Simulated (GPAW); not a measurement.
# ScGa3 (Pm-3m) in GPAW: further runs

The runs below take ScGa3 through single point, relaxation of cell and atoms, with PBE, PBEsol+D4, RPBE+D3(BJ).

Everything below comes from runs of GPAW 26.7.0. Logs are shortened: lines on timing, memory, paths and dates and some standing lists are left out, and cuts for length are marked. The log counts tension as positive stress, the text compression.

### 1 The structure

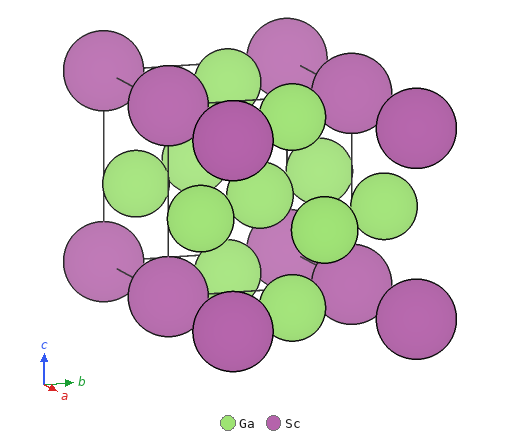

The structure, seen slightly off an axis (gallium green, scandium pink).

### 2 Single point, PBE

Input file run.py:

```python
from ase.dft.bandgap import bandgap
from ase.io import read, write
from ase.units import Bohr, GPa
from gpaw import GPAW, PW
from gpaw.elf import elf_from_dft_calculation

atoms = read('POSCAR')

calc = GPAW(mode=PW(600),
            xc='PBE',
            kpts={'size': (7, 7, 7), 'gamma': True},
            occupations={'name': 'methfessel-paxton', 'order': 0, 'width': 0.011},
            nbands=22,
            convergence={'density': 1e-05, 'energy': 1e-05},
            maxiter=150,
            txt='gpaw.txt')
atoms.calc = calc
energy = atoms.get_potential_energy()
forces = atoms.get_forces()
stress = atoms.get_stress()
calc.write('gs.gpw')
write('result.traj', atoms)
print(f'Energy: {energy:.6f} eV')
print('Forces (eV/A):')
print(forces.round(4))
print('Stress (GPa):', (stress / GPa).round(3))
print('Fermi level:', round(calc.get_fermi_level(), 4), 'eV')
print(f'Gap: {bandgap(calc)[0]:.4f} eV, direct: {bandgap(calc, direct=True)[0]:.4f} eV')

# fields on the real-space grid
write('density.cube', atoms, data=calc.get_pseudo_density() * Bohr**3)
write('potential.cube', atoms, data=calc.get_electrostatic_potential())
write('elf.cube', atoms, data=elf_from_dft_calculation(calc).data)
```

Input file POSCAR:

```
ScGa3
1.0
    4.0950000000      0.0000000000      0.0000000000
    0.0000000000      4.0950000000      0.0000000000
    0.0000000000      0.0000000000      4.0950000000
Ga Sc
3 1
Direct
    0.5000000000      0.5000000000      0.0000000000
    0.5000000000      0.0000000000      0.5000000000
    0.0000000000      0.5000000000      0.5000000000
    0.0000000000      0.0000000000      0.0000000000
```

Potentials or basis: GPAW PAW data sets (gpaw-data 1.2.1), pw.

The run is started by

```
$ OMP_NUM_THREADS=1 python run.py
```

gpaw.txt:

```text
__  _  _
 | _ |_)|_||  |
 |__||  | ||/\| - 26.7.0

Input parameters:
  mode=PW(ecut=600.0),
  convergence={'density': 1e-05, 'energy': 1e-05},
  kpts=MonkhorstPack(size=(7, 7, 7), gamma=True),
  maxiter=150,
  nbands=22,
  occupations=Occupations(name='methfessel-paxton', order=0, width=0.011),
  xc=XC(name='PBE')

Diagonalizing LCAO Hamiltonian
Converting LCAO to pw mode
    .---------.
   /|         |
  / |         |
 *  |         |
 |Ga|         |
 |  .---------.
 | /  Ga     /
 |/    Ga   /
 Sc--------*

Atoms  # Å, Bohr magnetons
|   | symbol |        x |        y |        z |    initial magnetic moments |
|---|--------|----------|----------|----------|-----------------------------|
| 0 |     Ga | 2.047500 | 2.047500 | 0.000000 | ( 0.0000,  0.0000,  0.0000) |
| 1 |     Ga | 2.047500 | 0.000000 | 2.047500 | ( 0.0000,  0.0000,  0.0000) |
| 2 |     Ga | 0.000000 | 2.047500 | 2.047500 | ( 0.0000,  0.0000,  0.0000) |
| 3 |     Sc | 0.000000 | 0.000000 | 0.000000 | ( 0.0000,  0.0000,  0.0000) |

Unit cell  # Å
| periodic |        x |        y |        z |  lengths |    angles |
|----------|----------|----------|----------|----------|-----------|
|      yes | 4.095000 | 0.000000 | 0.000000 | 4.095000 | 90.000000 |
|      yes | 0.000000 | 4.095000 | 0.000000 | 4.095000 | 90.000000 |
|      yes | 0.000000 | 0.000000 | 4.095000 | 4.095000 | 90.000000 |

Number of symmetries: 48
Symmetry operations  # r_c * U_cc + t_c -> r_c
|    | kind |            matrix            |
|----|------|------------------------------|
|  0 |  E   |  1, 0, 0,  0, 1, 0,  0, 0, 1 |
|  1 |  σ   |  1, 0, 0,  0, 1, 0,  0, 0,-1 |
|  2 |  σ   |  1, 0, 0,  0, 0, 1,  0, 1, 0 |
|  3 |  C4  |  1, 0, 0,  0, 0, 1,  0,-1, 0 |
|  4 |  C4  |  1, 0, 0,  0, 0,-1,  0, 1, 0 |
|  5 |  σ   |  1, 0, 0,  0, 0,-1,  0,-1, 0 |
|  6 |  σ   |  1, 0, 0,  0,-1, 0,  0, 0, 1 |
|  7 |  C2  |  1, 0, 0,  0,-1, 0,  0, 0,-1 |
|  8 |  σ   |  0, 1, 0,  1, 0, 0,  0, 0, 1 |
|  9 |  C2  |  0, 1, 0,  1, 0, 0,  0, 0,-1 |
| 10 |  C3  |  0, 1, 0,  0, 0, 1,  1, 0, 0 |
| 11 |  S6  |  0, 1, 0,  0, 0, 1, -1, 0, 0 |
| 12 |  S6  |  0, 1, 0,  0, 0,-1,  1, 0, 0 |
| 13 |  C3  |  0, 1, 0,  0, 0,-1, -1, 0, 0 |
| 14 |  C4  |  0, 1, 0, -1, 0, 0,  0, 0, 1 |
| 15 |  S4  |  0, 1, 0, -1, 0, 0,  0, 0,-1 |
| 16 |  C3  |  0, 0, 1,  1, 0, 0,  0, 1, 0 |
| 17 |  S6  |  0, 0, 1,  1, 0, 0,  0,-1, 0 |
| 18 |  σ   |  0, 0, 1,  0, 1, 0,  1, 0, 0 |
| 19 |  C4  |  0, 0, 1,  0, 1, 0, -1, 0, 0 |
| 20 |  C2  |  0, 0, 1,  0,-1, 0,  1, 0, 0 |
| 21 |  S4  |  0, 0, 1,  0,-1, 0, -1, 0, 0 |
| 22 |  S6  |  0, 0, 1, -1, 0, 0,  0, 1, 0 |
| 23 |  C3  |  0, 0, 1, -1, 0, 0,  0,-1, 0 |
| 24 |  S6  |  0, 0,-1,  1, 0, 0,  0, 1, 0 |
| 25 |  C3  |  0, 0,-1,  1, 0, 0,  0,-1, 0 |
| 26 |  C4  |  0, 0,-1,  0, 1, 0,  1, 0, 0 |
| 27 |  σ   |  0, 0,-1,  0, 1, 0, -1, 0, 0 |
| 28 |  S4  |  0, 0,-1,  0,-1, 0,  1, 0, 0 |
| 29 |  C2  |  0, 0,-1,  0,-1, 0, -1, 0, 0 |
| 30 |  C3  |  0, 0,-1, -1, 0, 0,  0, 1, 0 |
| 31 |  S6  |  0, 0,-1, -1, 0, 0,  0,-1, 0 |
| 32 |  C4  |  0,-1, 0,  1, 0, 0,  0, 0, 1 |
| 33 |  S4  |  0,-1, 0,  1, 0, 0,  0, 0,-1 |
| 34 |  S6  |  0,-1, 0,  0, 0, 1,  1, 0, 0 |
| 35 |  C3  |  0,-1, 0,  0, 0, 1, -1, 0, 0 |
| 36 |  C3  |  0,-1, 0,  0, 0,-1,  1, 0, 0 |
| 37 |  S6  |  0,-1, 0,  0, 0,-1, -1, 0, 0 |
| 38 |  σ   |  0,-1, 0, -1, 0, 0,  0, 0, 1 |
| 39 |  C2  |  0,-1, 0, -1, 0, 0,  0, 0,-1 |
| 40 |  σ   | -1, 0, 0,  0, 1, 0,  0, 0, 1 |
| 41 |  C2  | -1, 0, 0,  0, 1, 0,  0, 0,-1 |
| 42 |  C2  | -1, 0, 0,  0, 0, 1,  0, 1, 0 |
| 43 |  S4  | -1, 0, 0,  0, 0, 1,  0,-1, 0 |
[... 75 lines left out ...]

  Sc:
    name:    Scandium
    Z:       21.0
    valence: 11
    core:    10
    charge:  0.0  # [|e|]
    compensation charges:
      type: gauss
      rc: 0.39  # [Å]
      lmax: 2
    cutoffs:
      filter: 2.14  # [Å]
      core: 1.08  # [Å]
    projectors
    | kind |    occ | energy [eV] | rcut [Å] |
    |------|--------|-------------|----------|
    |   3s |  2.000 |     -55.031 |    1.228 |
    |   4s |  2.000 |      -4.183 |    1.228 |
    |   3p |  6.000 |     -33.625 |    1.281 |
    |   4p |  0.000 |      -1.467 |    1.281 |
    |   3d |  1.000 |      -3.233 |    1.196 |
    |    d |        |      23.979 |    1.196 |

    Using partial waves for Sc as LCAO basis

Reference energy: -179442.897707  # eV

eigensolver:
  PPCG
  Converge bands: occupied
  niter=2

density mixing:
  MSR1-Mixer
  Pratt-step length: 0.05
  Maximum mixing coefficient: 0.75
  Old densities: 10
  SVD Regularization: 0.005
  Good broyden scale: 1.0
  Trust region scale: 1.0
  Backstep threshold: 4.0
  History deletion threshold: 6.0
  Fourier metric: weight=20.0, sigma=0.015

occupation numbers:
  Methfessel-Paxton:
    width: 0.0110  # eV
    order: 0

poisson solver:
  ecut: 4800.0  # eV

xc functional:
  name: PBE with 2 nearest neighbor stencil

convergence criteria:
- Maximum integral of absolute [dens]ity change: 1e-05 electrons / valence electron
- Maximum [total energy] change in last 3 cyles: 1e-05 eV / valence electron
- Maximum integral of absolute [eigenst]ate change: 4e-08 eV^2 / valence electron
maximum number of iterations: 150

SCF iterations
|iter     | |      energy | eigst |  dens |
|---------|-|-------------|-------|-------|
|iter:   1| |  -15.528813 | +0.19 |       |
|iter:   2| |  -15.503414 | -1.49 | -1.14 |
|iter:   3| |  -15.380583 | -1.64 | -1.18 |
|iter:   4| |  -15.390918 | -2.25 | -1.69 |
|iter:   5| |  -15.369379 | -2.79 | -1.82 |
|iter:   6| |  -15.371624 | -3.62 | -2.28 |
|iter:   7| |  -15.368789 | -3.75 | -2.12 |
|iter:   8| |  -15.368729 | -5.24 | -3.04 |
|iter:   9| |  -15.368727c| -6.40 | -3.64 |
|iter:  10| |  -15.368729c| -7.14 | -4.17 |
|iter:  11| |  -15.368730c| -7.83c| -4.87 |
|iter:  12| |  -15.368730c| -8.51c| -5.71c|

Converged in 12 steps
Energy contributions relative to reference atoms: (reference = -179442.897707)

Energy contributions:
  Kinetic:          33.805359
  Coulomb:         -25.645125
  Zero:              0.194592
  External:          0.000000
  Xc:              -23.723164
  Entropy:          -0.000785
  Spinorbit:         0.000000
  ----------------------------
  Free energy:     -15.369122
  Extrapolated:    -15.368730

dipole moment: (-21.418808, -21.418808, -21.418808)  # |e|*Ang

Fermi level: 7.678
Eigenvalues  # (at kpt = [0.000, 0.000, 0.000])
| band index |      eig [eV] | occ [0-2] |
|------------|---------------|-----------|
|          0 |       -41.626 |     2.000 |
|        ... |               |           |
|          2 |       -20.308 |     2.000 |
|          3 |       -20.308 |     2.000 |
|          4 |        -3.236 |     2.000 |
|          5 |         4.504 |     2.000 |
|          6 |         4.504 |     2.000 |
|          7 |         5.743 |     2.000 |
[... 8 lines left out ...]
|         16 |        12.698 |     0.000 |
|         17 |        12.698 |     0.000 |
|        ... |               |           |
|         21 |        15.948 |     0.000 |

No gap
No difference between direct/indirect transitions

Forces  # eV/Ang
|        x |       y |       z |
|----------|---------|---------|
|  0.00000 | 0.00000 | 0.00000 |  # Ga   0
|  0.00000 | 0.00000 | 0.00000 |  # Ga   1
|  0.00000 | 0.00000 | 0.00000 |  # Ga   2
| -0.00000 | 0.00000 | 0.00000 |  # Sc   3

Stress tensor  # eV/Ang^3
|         x |         y |         z |
|-----------|-----------|-----------|
| -0.006509 | -0.000000 |  0.000000 |
| -0.000000 | -0.006509 |  0.000000 |
|  0.000000 |  0.000000 | -0.006509 |

# Writing to gs.gpw (mode='')
```

Wall time 23 s (1 thread of Arm Neoverse V1, shared host); peak memory 0.16 GiB.

Results:

```yaml
Free_energy: -15.3691 eV
Pressure: 1.0 GPa
Band_gap_on_the_k_mesh: none (metal or under the smearing width)
```

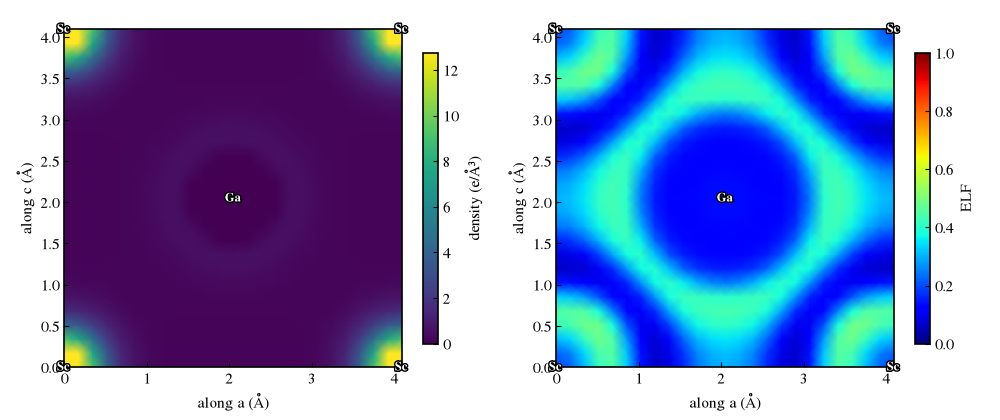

Density (left) and ELF (right) in the ac plane at y = 0.000 (fractional), which holds Ga and Sc. Only atoms in the plane are labelled; the density scale stops at 12.75 e/Å³. Both are smooth pseudo-fields of the valence electrons: close to the nuclei they are not physical.

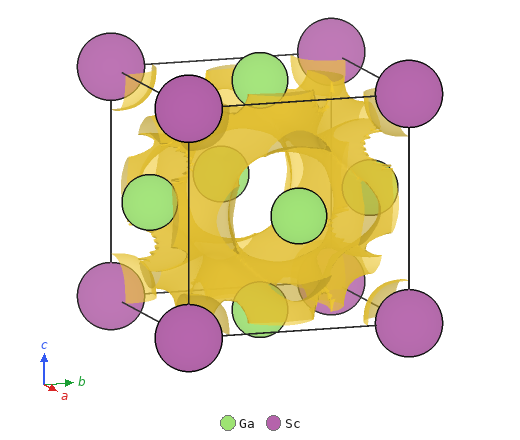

Surface of ELF = 0.41, just under the lower of the main maxima, in one cell; it is cut at the cell's faces.

Maxima of ELF: 0.47 on the Ga–Ga line, 1.5 Å from Ga.

### 3 Relaxation of cell and atoms, PBE

Input file run.py:

```python
from ase.filters import FrechetCellFilter
from ase.io import read, write
from ase.optimize import BFGS
from gpaw import GPAW, PW

atoms = read('POSCAR')

calc = GPAW(mode=PW(600),
            xc='PBE',
            kpts={'size': (7, 7, 7), 'gamma': True},
            occupations={'name': 'fermi-dirac', 'width': 0.05},
            nbands=22,
            convergence={'density': 1e-05, 'forces': 0.0001},
            maxiter=150,
            txt='gpaw.txt')
atoms.calc = calc
opt = BFGS(FrechetCellFilter(atoms), trajectory='relax.traj', logfile='-')
done = opt.run(fmax=0.05, steps=100)
calc.write('gs.gpw')
write('result.traj', atoms)
print('Converged:', done)
print('Cell:', atoms.cell.cellpar().round(4))
print('Volume:', round(atoms.get_volume(), 4))
print(atoms.get_scaled_positions().round(5))
```

POSCAR is that of step 2.

Potentials or basis: GPAW PAW data sets (gpaw-data 1.2.1), pw.

The run is started by

```
$ OMP_NUM_THREADS=1 python run.py
```

Run time: 51 s. Hardware: 1 thread of Arm Neoverse V1, shared host; peak memory 0.22 GiB.

The run converged. Its results:

* Free energy: -15.3948 eV
* Relaxed volume: 17.52 Å³/atom
* Relaxed cell: a = 4.123 Å, b = 4.123 Å, c = 4.123 Å, α = 90.00°, β = 90.00°, γ = 90.00°
* Space group after relaxing (to 0.05 Å): Pm-3m (No. 221)
* Energy gained by relaxing: 1.5 meV/atom
* Ionic steps: 3
* Pressure after relaxing: 0.0 GPa
* Band gap on the k mesh: none (metal or under the smearing width)

The path:
```csv
step,energy change (eV),largest force (eV/Å),pressure (GPa),volume (Å³)
1,0.0000,0.0000,1.46,68.67
2,-0.0010,0.0000,1.34,68.78
3,-0.0062,0.0000,0.04,70.08
```

Final structure:
```cif
data_structure
_symmetry_space_group_name_H-M 'P 1'
_symmetry_Int_Tables_number 1
_cell_length_a 4.1228
_cell_length_b 4.1228
_cell_length_c 4.1228
_cell_angle_alpha 90.000
_cell_angle_beta 90.000
_cell_angle_gamma 90.000
_cell_volume 70.08
loop_
_atom_site_label
_atom_site_type_symbol
_atom_site_fract_x
_atom_site_fract_y
_atom_site_fract_z
_atom_site_occupancy
Ga1 Ga 0.50000 0.50000 0.00000 1
Ga2 Ga 0.50000 0.00000 0.50000 1
Ga3 Ga 0.00000 0.50000 0.50000 1
Sc1 Sc 0.00000 0.00000 0.00000 1
```

Levels at points of the mesh, in eV from the Fermi level:
```csv
k point,band 8,band 9,band 10,band 11,band 12,band 13
"(0.00, 0.00, 0.00)",-1.87,-1.87,-1.87,1.71,1.71,1.71
```

Caveat: the grids may change between steps. PBE usually gives volumes a little too large and moduli too small.

### 4 Single point, PBE

Input file run.py:

```python
from ase.dft.bandgap import bandgap
from ase.io import read, write
from ase.units import GPa
from gpaw import GPAW, PW

atoms = read('POSCAR')

calc = GPAW(mode=PW(600),
            xc='PBE',
            kpts={'size': (7, 7, 7), 'gamma': True},
            occupations={'name': 'methfessel-paxton', 'order': 0, 'width': 0.026000000000000002},
            nbands=22,
            convergence={'density': 1e-05, 'energy': 1e-05},
            maxiter=150,
            txt='gpaw.txt')
atoms.calc = calc
energy = atoms.get_potential_energy()
forces = atoms.get_forces()
stress = atoms.get_stress()
calc.write('gs.gpw')
write('result.traj', atoms)
print(f'Energy: {energy:.6f} eV')
print('Forces (eV/A):')
print(forces.round(4))
print('Stress (GPa):', (stress / GPa).round(3))
print('Fermi level:', round(calc.get_fermi_level(), 4), 'eV')
print(f'Gap: {bandgap(calc)[0]:.4f} eV, direct: {bandgap(calc, direct=True)[0]:.4f} eV')
```

POSCAR is that of step 3.

The run is started by

```
$ OMP_NUM_THREADS=1 python run.py
```

Run time: 20 s. Hardware: 1 thread of Arm Neoverse V1, shared host; peak memory 0.17 GiB.

Results (log left out):

```
Free energy            : -15.3708 eV
Pressure               : 1.2 GPa
Band gap on the k mesh : none (metal or under the smearing width)
```

Levels at points of the mesh, in eV from the Fermi level:
| k point | band 7 | band 8 | band 9 | band 10 | band 11 | band 12 | band 13 | band 14 |
| --- | --- | --- | --- | --- | --- | --- | --- | --- |
| (0.00, 0.00, 0.00) | -3.17 | -1.93 | -1.93 | -1.93 | 1.74 | 1.74 | 1.74 | 3.07 |

[end of part 1 of 2]
